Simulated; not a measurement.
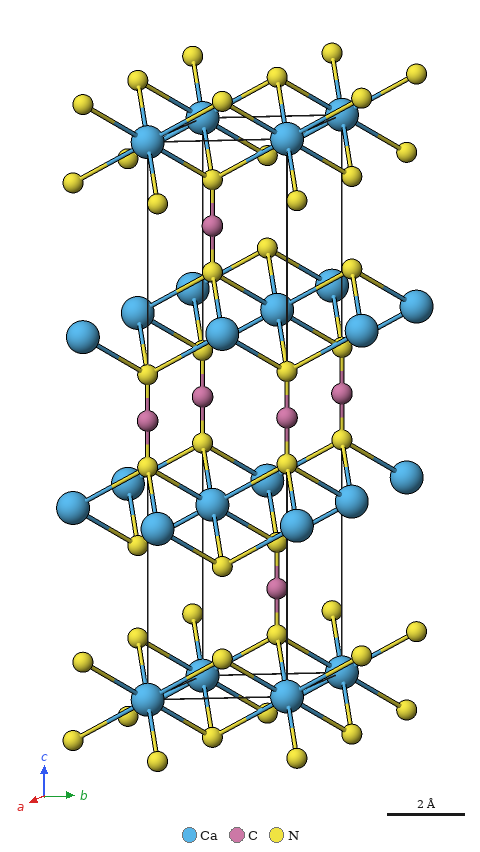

Ball-and-stick drawing of the structure, looking slightly off an axis. The parallelepiped is the conventional unit cell. Bonds that leave the box are completed with the atoms at their other ends.

CaCN$_{2}$, delafossite (3R) type, space group R-3m (No. 166), a = 3.660 Å, b = 3.660 Å, c = 14.795 Å, α = 90.00°, β = 90.00°, γ = 120.00°. Starting structure: a structure as deposited in the Crystallography Open Database. Earlier steps of the study may have refined or changed the cell and positions. The program was used for an electronic-structure calculation on it.

This one geometry was computed with an electronic-structure code (DFT, plane waves, PAW) at six levels of theory: HSE06, r2SCANh, PBE, r2SCAN, dielectric-dependent PBE0 (fraction 1/eps_inf of PBE) and LDA.

**Which level gives the highest pressure at this volume, and what does that say about its equilibrium volume?**

Highest: PBE (3.4 GPa), which points to the largest equilibrium volume. Lowest, with the smallest volume: LDA (-3.0 GPa). Levels within 0.5 GPa of each other can't be told apart.

**How does the band gap change with the level of theory?**

LDA: a gap of 3.34 eV, indirect; PBE: a gap of 3.69 eV, indirect; r2SCAN: a gap of 4.03 eV, indirect; r2SCANh: a gap of 4.72 eV, indirect; HSE06: a gap of 4.86 eV, indirect; dielectric-dependent PBE0 (fraction 1/eps_inf of PBE): a gap of 5.94 eV, indirect.

**Collect the results in a table.**

| level | cutoff (eV) | k-mesh of the run's cell | gap (eV) | pressure (GPa) |
| --- | --- | --- | --- | --- |
| HSE06 | 420 | 6×6×6 | 4.86 | 0.3 |
| r2SCANh | 500 | 6×6×6 | 4.72 | -0.1 |
| PBE | 420 | 8×8×8 | 3.69 | 3.4 |
| r2SCAN | 500 | 8×8×8 | 4.03 | 0.7 |
| dielectric-dependent PBE0 (fraction 1/eps_inf of PBE) | 420 | 6×6×6 | 5.94 | -0.3 |
| LDA | 420 | 8×8×8 | 3.34 | -3.0 |

Gaps are taken on the k-mesh or band path of each run.

Cost: 6 timed runs behind this (inputs of 4 atoms) took 2.5 s to 2.5 min of wall time each (median 60 s), on 2 threads of Arm Neoverse V1. For example: LDA single point, 2.5 s; PBE band structure, 3.2 s; r2SCAN single point, 5.8 s; HSE06 single point, 1.9 min; r2SCANh single point, 2.5 min. Launch command: `dft run input.yaml --threads 2 --pin off --max-ram 2211MiB --backend cpu --events-out ev --progress --plain --runs-dir out`. Each time covers all that its run computed. The hosts were shared, so the times are rough. The program was a development build.
